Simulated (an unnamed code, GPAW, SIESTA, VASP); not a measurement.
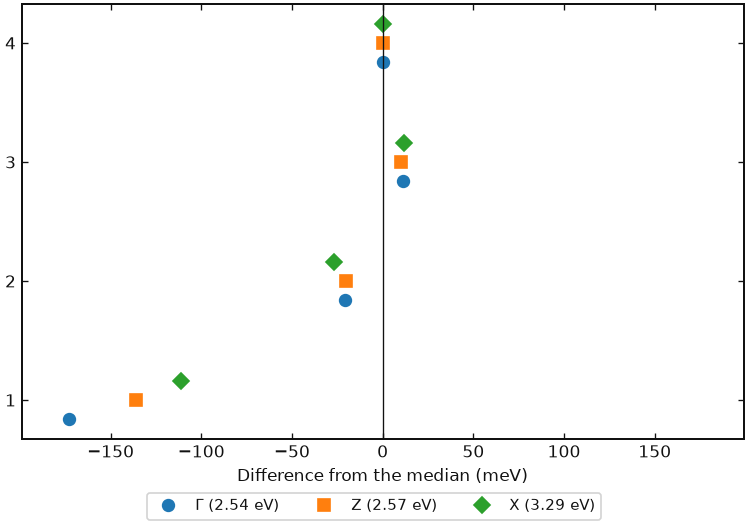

Direct gap at each named k point, for TiO₂, space group P1 (No. 1), 6 atoms in the cell, atoms moved at random, drawn with an rms of 0.05 Å; a = 5.46 Å, b = 5.46 Å, c = 5.46 Å, α = 139.43°, β = 139.43°, γ = 58.71°. Four programs ran PBE (no spin polarisation, no spin-orbit coupling) on the same cell and 10×10×10 k mesh. The plot shows each result less the median of the plane-wave runs, which the legend gives. In reduced coordinates of the cell that was run, Z is (0.5, 0.5, −0.5) and X is (0, 0, 0.5). The cell is at 4 GPa in the unnamed code. The smallest gap over all k points computed is less than these values: 2.06 eV in the unnamed code, from the valence top at X to the conduction bottom at Γ.

> The programs are the unnamed code, GPAW, SIESTA and VASP. Which number lies farthest out, and which program is it likely to be?

Number 1, off by −173 meV at Γ; it is SIESTA (local basis). The numbers: 1 SIESTA; 2 VASP; 3 GPAW; 4 the unnamed code.

The plane-wave programs (unnamed code, GPAW and VASP) agree within 40 meV at these points. SIESTA departs by up to −173 meV (at Γ).

```csv
program,kind,valence electrons,Γ (eV),Z (eV),X (eV)
SIESTA,local basis,48,2.363,2.435,3.181
VASP,plane waves,48,2.515,2.551,3.265
GPAW,plane waves,48,2.547,2.581,3.304
unnamed code,plane waves,48,2.536,2.571,3.292
```

Settings. PseudoDojo 0.4 standard (PBE files), Fermi-Dirac smearing of 0.05 eV (SIESTA). VASP PAW PBE potentials, release 64 (Ti_sv, O), 520 eV cutoff, Fermi-Dirac smearing of 0.05 eV (VASP 6.6.1). GPAW PAW data sets (gpaw-data 1.2.1), 800 eV cutoff, Fermi-Dirac smearing of 0.05 eV (GPAW 26.7.0). Unnamed-code PAW, 420 eV cutoff, Fermi-Dirac smearing of 0.05 eV (unnamed code).

LDA, GGA and most meta-GGA functionals understate gaps. SIESTA: the basis of atomic orbitals isn't converged, which shifts gaps and empty levels.

How long it took:

- unnamed code: 50 s of wall time on 2 threads of an Intel Xeon at 2.7 GHz, started by `dft run input.yaml --threads 2 --pin off --max-ram 5120MiB --backend cpu --events-out ev --progress --plain --runs-dir out`.
- GPAW: on 1 thread of an Arm Neoverse V1, started by `OMP_NUM_THREADS=1 python run.py`.
- SIESTA: on 1 thread of an Arm Neoverse V2, started by `siesta TiO2.fdf > TiO2.out 2>&1`.
- VASP: on 1 core of an Intel Xeon Platinum 8488C (Sapphire Rapids), started by `mpirun -np 1 vasp_std > vasp.out`.

Each time is that of a single run on a host shared with other jobs, which can slow it. A time includes anything else that the run computed. The unnamed code was a development build.
